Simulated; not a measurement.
## Single-point calculation of MoF₃

System: MoF₃ (Pm-3m, 4 atoms in the cell).
Method: DFT PBE, scalar-relativistic, plane waves, PAW, spin-polarised.

The structure derives from a Materials Project entry. It belongs to a series of runs on one base structure; here: as before, with the keys of group occ set back to the reference's. Figures and captions count atoms from 1; the log counts them from 0 in places.

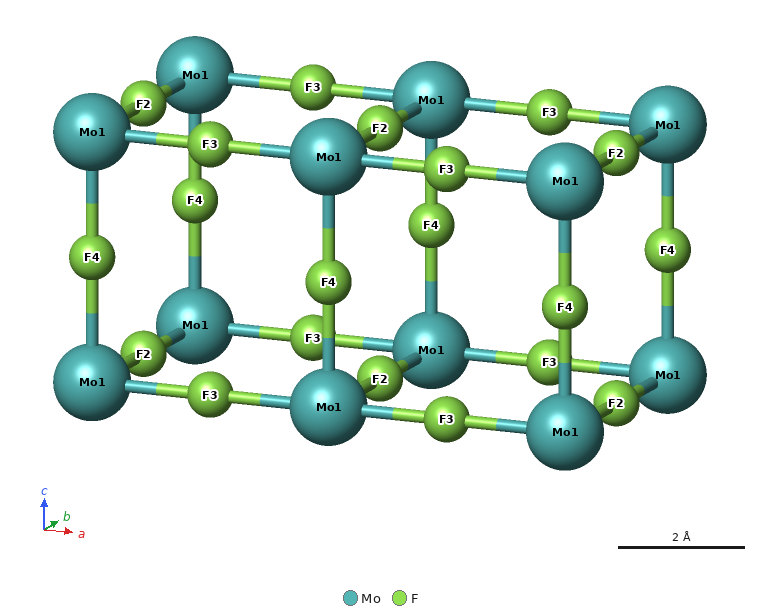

Fig. 1: The structure (ball-and-stick view of the cell of the calculation, repeated 2 × 1 × 1, seen slightly off an axis; atoms are numbered from 1 in the order of the input). Near neighbours in the crystal (not all of them lie inside the picture): Mo has 6 F at 2.05 Å; F has 2 Mo at 2.05 Å.

Results in brief:

| quantity | value |
| --- | --- |
| outcome | converged |
| space group (tolerance 0.01 Å) | Pm-3m (221) |
| electrons treated | 35 |
| free energy | −7255.5774 eV |
| Fermi energy | 6.229 eV |
| gap on the k-point mesh | 0.53 eV |
| net moment of the cell | 3.00 μB |
| integrated absolute moment | 3.04 μB |
| pressure | 34.25 GPa |
| largest force (length of the vector) | under 0.001 eV/Å |
| hardware | 1 thread of an x86-64 CPU, shared host |
| wall time | 2.6 s |
| peak memory | 0.28 GiB |

Remarks:

Notes on the run: the cutoff is below the recommended one.

The input:
```yaml
crystal:
  lattice:
    - [4.10399882, 0.0, 0.0]
    - [0.0, 4.10399882, 0.0]
    - [0.0, 0.0, 4.10399882]
  atoms:
    - { symbol: Mo, position: [0.0, 0.0, 0.0], spin: 1.87 }
    - { symbol: F, position: [0.0, 0.5, 0.0] }
    - { symbol: F, position: [0.5, 0.0, 0.0] }
    - { symbol: F, position: [0.0, 0.0, 0.5] }
basis:
  ecutwfc: 150
kpoints:
  mp_grid: { grid: [4, 4, 4] }
hamiltonian:
  xc: pbe
scf:
  occupations: { method: gaussian, width: 0.1 }
  n_extra_bands: 2
  mixing: { algorithm: msr1, beta: 0.041, ndim: 4, preconditioner: ldos }
  initial_density: { chi_scale: 0, normalization: atom }
  self_checks: high
  max_iter: 58
output:
  forces: true
  stress: true
  eigenvalues: true
  populations: true
magnetization:
  spin_polarized: true
```

Launch command:
```bash
dft run input.yaml --threads 1 --pin off --max-ram 1331MiB --backend cpu --events-out ev --progress --plain --runs-dir out
```

What the program printed:
```
Warning: basis.ecutwfc = 150 eV is below the records' recommended 420 eV, and the density's cutoff is lower with it unless basis.ecutrho_ratio is high enough to keep the records' density cutoff: compare with a run at a higher cutoff
Warning: the band count 20 (scf.n_extra_bands) hosts the net moment |M| = 1.8700 μB (N_el = 35) but caps the reachable moment at 2·n_bands − N_el = 5.0000 μB, below the 23 bands that the automatic rule leaves for it — a moment growing past the seed, or the majority channel's smearing tail, pins there with fewer empty majority states than that count leaves; raise or omit scf.n_extra_bands unless the cap is intended
scf.n_extra_bands = 2 over 18 filled bands (N_el = 35.0): the run solves 20 bands
Engine: dft, x86_64-unknown-linux-gnu
Pseudopotentials: kind: paw
Pseudopotential: Mo, paw, valence charge 14, recommended cutoff 420 eV (normal), Mo.paw
Pseudopotential: F, paw, valence charge 7, recommended cutoff 420 eV (normal), F.paw
Functional definition: PBE
  parameter kappa = 0.804
  parameter beta = 0.06672455060314922
  exchange = pbe_x(kappa = kappa, mu = beta*pi^2/3)
  correlation = pbe_c(beta = beta)
Crystal: 4 atoms, lattice volume = 69.123 Å³
Basis set: ecut = 150 eV, 257 PW (Γ), exchange–correlation on 36×36×36 points (8 copies of the dense FFT grid, shifted against one another)
Bands: 20, of which v1, the nominal top of the filled ones, is band 18 counted from 1 (17 counted from 0)
Symmetry: 48 space group operations
Space group: Pm-3m (ITA 221), of the structure as read, at distance tolerance 4.1e-5 Å
Magnetic group: BNS 221.92 (UNI 1594), of the structure as read, at distance tolerance 4.1e-5 Å
k-points: 10 of 64
Non-local potential: Mo, projectors of the file, l = 0: 3, l = 1: 2, l = 2: 2, l = 3: 1
Non-local potential: F, projectors of the file, l = 0: 2, l = 1: 2, l = 2: 1
PAW form: soft (Blöchl's): semilocal exchange-correlation on the pseudo side does not see the compensation charge
PAW one-centre angular grid: Mo, 590 points (default); XC on 64 Gauss nodes
PAW one-centre angular grid: F, 110 points (default); XC on 64 Gauss nodes
Initial density: superposition of atomic densities (neutral atoms: chi_scale 0, normalization atom)
Starting moments: Σ|m| = 1.87 μB on 1 of 4 sites
Initial wavefunctions: pseudopotential atomic-orbital guess
Functional: x = pbe(κ = 0.804, μ = 0.2195149727645171), c = pbe(β = 0.06672455060314922)
spin=Collinear: LDOS preconditioning applied to the charge; magnetization (m = ρ↑ − ρ↓) channel mixes plain (no charge-response kernel on spin).
SCF iter   1: F=—  HF=-7279.294224 eV  |F-HF|=—  |Δ(HF+E_count)|=         —  Δρ=2.07e-1 (↑2.07e-1 ↓2.01e-1)  dr2=4.48e1  dr2_m=1.65e-1  M=1.285 μB ∫|m|=1.325 μB  β_m=0.04  ethr=3.10e-3  ⟨swp⟩=3.9  Hψ=1484  notcnv=0
Mixer restart at iter 1: flushing history
SCF iter   2: F=—  HF=-7276.640927 eV  |F-HF|=—  |Δ(HF+E_count)|=    2.65e0  Δρ=1.95e-1 (↑1.95e-1 ↓1.90e-1)  dr2=3.99e1  dr2_m=1.39e-1  M=1.380 μB ∫|m|=1.415 μB  β_m=0.39  ethr=3.10e-3  ⟨swp⟩=1.0  Hψ=560  notcnv=0
SCF iter   3: F=—  HF=-7255.831794 eV  |F-HF|=—  |Δ(HF+E_count)|=    2.08e1  Δρ=3.50e-2 (↑2.62e-2 ↓3.50e-2)  dr2=1.16e0  dr2_m=3.35e-1  M=3.000 μB ∫|m|=3.023 μB  β_m=0.68  ethr=3.10e-3  ⟨swp⟩=3.8  Hψ=1124  notcnv=0
SCF iter   4: F=—  HF=-7255.571945 eV  |F-HF|=—  |Δ(HF+E_count)|=   2.60e-1  Δρ=1.33e-2 (↑1.33e-2 ↓1.04e-2)  dr2=8.08e-2  dr2_m=5.11e-2  M=3.000 μB ∫|m|=3.038 μB  β_m=0.73  ethr=3.10e-3  ⟨swp⟩=2.7  Hψ=877  notcnv=0
SCF iter   5: F=—  HF=-7255.555181 eV  |F-HF|=—  |Δ(HF+E_count)|=   1.68e-2  Δρ=2.64e-3 (↑2.26e-3 ↓2.64e-3)  dr2=8.23e-3  dr2_m=1.86e-3  M=3.000 μB ∫|m|=3.042 μB  β_m=0.74  ethr=2.31e-4  ⟨swp⟩=2.0  Hψ=846  notcnv=0
SCF iter   6: F=—  HF=-7255.555012 eV  |F-HF|=—  |Δ(HF+E_count)|=   1.69e-4  Δρ=3.63e-4 (↑3.63e-4 ↓2.40e-4)  dr2=6.16e-5  dr2_m=3.80e-5  M=3.000 μB ∫|m|=3.043 μB  β_m=0.81  ethr=2.35e-5  ⟨swp⟩=2.1  Hψ=638  notcnv=0
SCF iter   7: F=—  HF=-7255.577358 eV  |F-HF|=—  |Δ(HF+E_count)|=   2.23e-2  Δρ=2.62e-4 (↑2.62e-4 ↓1.61e-4)  dr2=1.22e-5  dr2_m=2.49e-5  M=3.000 μB ∫|m|=3.042 μB  β_m=0.91  ethr=1.76e-7  ⟨swp⟩=3.0  Hψ=888  notcnv=0
SCF iter   8: F=—  HF=-7255.577375 eV  |F-HF|=—  |Δ(HF+E_count)|=   1.70e-5  Δρ=5.59e-5 (↑3.92e-5 ↓5.59e-5)  dr2=5.93e-7  dr2_m=1.24e-6  M=3.000 μB ∫|m|=3.041 μB  β_m=0.95  ethr=3.49e-8  ⟨swp⟩=2.0  Hψ=723  notcnv=0
SCF iter   9: F=—  HF=-7255.577376 eV  |F-HF|=—  |Δ(HF+E_count)|=   1.20e-6  Δρ=3.54e-5 (↑3.54e-5 ↓1.35e-5)  dr2=5.94e-7  dr2_m=2.60e-7  M=3.000 μB ∫|m|=3.041 μB  β_m=0.84  ethr=1.69e-9  ⟨swp⟩=2.0  Hψ=750  notcnv=0
SCF iter  10: F=—  HF=-7255.577376 eV  |F-HF|=—  |Δ(HF+E_count)|=   9.17e-9  Δρ=7.36e-6 (↑7.36e-6 ↓4.12e-6)  dr2=1.03e-8  dr2_m=1.85e-8  M=3.000 μB ∫|m|=3.041 μB  β_m=0.88  ethr=1.69e-9  ⟨swp⟩=2.0  Hψ=609  notcnv=0
SCF iter  11: F=-7255.577376 eV  HF=-7255.577376 eV  |F-HF|=7.19e-11  |Δ(HF+E_count)|=   9.02e-9  Δρ=4.67e-7 (↑4.67e-7 ↓1.69e-7)  dr2=1.17e-10  dr2_m=4.01e-11  M=3.000 μB ∫|m|=3.041 μB  ethr=2.94e-11  ⟨swp⟩=1.0  Hψ=1226  notcnv=0
SCF 1 converged in 11 iterations: F = -7255.577376 eV  dr2 = 1.17e-10
  greatest PAW one-centre occupation: 1.204 electrons in one spin orbital (limit 2), on the Mo atom at site 0 (counted from 0), in its partial waves of l = 2
```

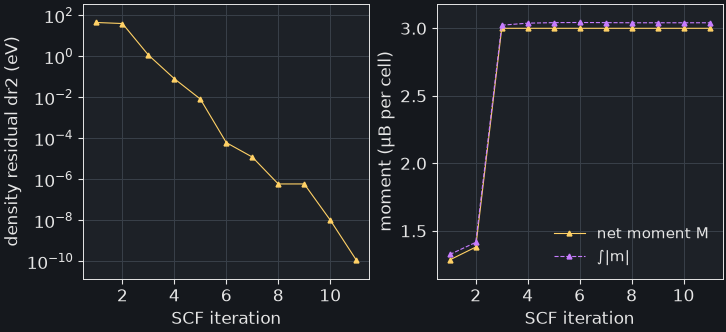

Fig. 2: Convergence of the self-consistent field: density residual dr2 and magnetic moment against the SCF iteration. The residual falls almost steadily, with no more than small rises. The net moment goes from 1.3 to 3.0 μB per cell.

```
SCF converged after 11 iterations
Magnetization: 3.0000 μB (19.0000 up, 16.0000 down)
Absolute magnetization: 3.0434 μB (∫|ρ↑−ρ↓|, with the PAW one-centre terms)
Spin contamination: 0.0044 ħ² per cell (⟨S²⟩ above its minimum at these occupations)
Per-site moments (μB) at R_I (Å): [(1.5110241577724632, 0.8464497566250001), (0.07836833345232054, 0.8464497566250001), (0.07836833345232028, 0.8464497566250001), (0.07836833345232014, 0.8464497566250001)]
Free energy (F): -7255.577376 eV
Harris-Foulkes:  -7255.577376 eV  (|F-HF|=7.19e-11)
Internal energy: -7255.577371 eV  (E = F + TS)
E sigma→0 (E₀):  -7255.577373 eV
Entropy (-TS):   -0.000005 eV (-0.001 meV/atom)
Fermi energy:    6.228598 eV
--- Per-component energies (eV) ---
  E_band       = -483.651323
  E_kinetic    = 1186.028294
  E_local      = -3665.323081  (includes V_loc(G=0)·N_el)
  E_nonlocal   = 193.718206
  E_hartree    = 1317.500735
  E_xc         = -463.491609
  E_vxc        = -588.952621  (∫ρ·V_xc dr)
  E_paw        = -3717.386610  (= ΣΔE_a)
  E_vpaw       = -244.225419  (= ΣTr[D̂ρ^β])
  E_aug_tail   = 0.101855  (compensation charges beyond the density's cutoff)
  E_ewald      = -2106.725161
  E_smearing   = -0.000005  (= −TS)
  E_closure    = 0.000000  (closes the sum)
  Σ components = -7255.577376   (vs F -7255.577376, Δ=0.00e0)
--- Forces (eV/Å), atoms counted from 1 ---
  atom   1  Mo    -0.00000000     0.00000000    -0.00000000
  atom   2  F      0.00000000    -0.00000000    -0.00000000
  atom   3  F     -0.00000000    -0.00000000     0.00000000
  atom   4  F      0.00000000     0.00000000    -0.00000000
  max |Σ_I F_I| component: 2.04e-29 eV/Å
--- Stress (GPa, compression-positive) ---
       34.253313      -0.000000       0.000000
       -0.000000      34.253313       0.000000
        0.000000       0.000000      34.253313
  P = ⅓ Tr σ = 34.2533 GPa (342.533 kbar)
--- Band table (eV; the first three rows and the last of 20) ---
  k-point 0 ↑: bands = ["-61.9269", "-33.3996", "-33.3996", "-33.3996", "-25.0666", "-24.7587", "-24.7587", "-0.2399", "-0.2399", "-0.2399", "0.4758", "0.4758", "0.4758", "0.9591", "0.9591", "0.9591", "4.3049", "4.3049", "4.3049", "7.3353"]
  k-point 1 ↑: bands = ["-62.0440", "-34.1249", "-33.8222", "-33.8222", "-25.3250", "-25.2985", "-24.9696", "-3.9397", "-1.4243", "-1.4243", "-1.1349", "-0.6772", "-0.6772", "-0.4589", "0.0210", "0.0210", "3.8771", "4.3791", "4.3791", "7.1718"]
  k-point 2 ↑: bands = ["-62.0531", "-34.2193", "-33.9256", "-33.9256", "-25.5895", "-25.0685", "-24.6645", "-4.3645", "-2.7247", "-1.5116", "-1.5116", "-1.1573", "-1.1573", "-0.4672", "-0.4672", "0.2390", "3.8209", "5.3038", "5.3038", "7.1228"]
  k-point 9 ↓: bands = ["-60.7402", "-32.6274", "-32.6274", "-32.6274", "-24.9860", "-24.9860", "-24.9860", "-5.6427", "-4.2242", "-4.2242", "-3.0587", "-3.0587", "-3.0587", "0.1419", "0.1419", "0.1419", "7.2828", "7.2828", "7.2828", "11.7251"]
--- Löwdin populations: 4 sites ---
  site symbol       q [e]    m [muB]
     0     Mo     12.3761     2.6515
     1      F      7.4914     0.0920
     2      F      7.4914     0.0920
     3      F      7.4914     0.0920
  spilling = 0.004277 (of n_electrons = 35.000000)
```

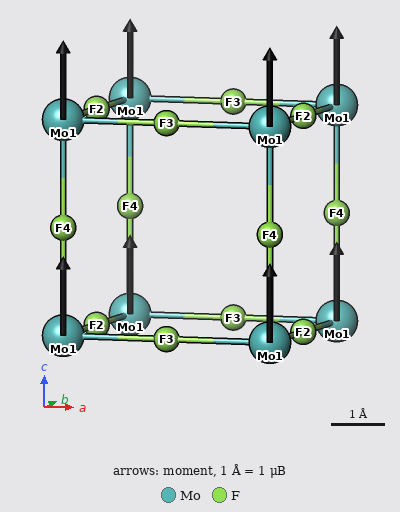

Fig. 3: Magnetic moments of the sites as black arrows (ball-and-stick view of the cell of the calculation, seen slightly off an axis; atoms are numbered from 1 in the order of the input); small moments hardly show. The run is collinear, so the axis drawn is arbitrary. Site moments: Mo1 (1.51 μB); all 3 F atoms (0.08 μB). They are counted near the atoms and needn't add up to the moment of the cell.
